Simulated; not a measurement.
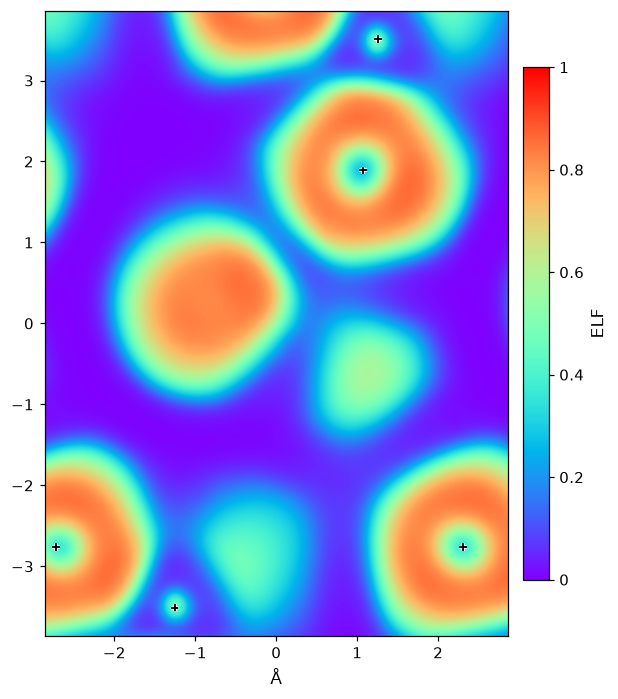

The ELF on a plane through atoms (crosses mark nuclei in the plane).

All numbers below come from DFT PBE, scalar-relativistic, plane waves, PAW.

Candidates:
A. SiO2, a = 5.02 Å, b = 5.02 Å, c = 5.51 Å, α = 90.00°, β = 90.00°, γ = 120.00°. Space group P1; not relaxed (largest force 1.0 eV/Å).
B. P (slab), a = 3.31 Å, b = 5.88 Å, c = 25.61 Å, α = 90.00°, β = 90.00°, γ = 106.35°. Not relaxed (largest force component 1.3 eV/Å).

> Which system is this?

Candidate A: SiO2 on the (101) plane of the conventional cell, which holds Si and O. Si–O (1.63 Å): the ELF peaks at about 0.85 between the atoms, as expected for a shared but strongly polarised pair. Si–O (1.65 Å): the ELF peaks at about 0.85 between the atoms, as expected for a polar covalent bond.

Time and hardware: of two timed runs behind this (PBE single point), the shorter took 35 s of wall time and the longer 2.1 min, on 1 to 2 threads of Intel Xeon at 2.5 GHz (Skylake/Cascade Lake). Shared hosts; development build.
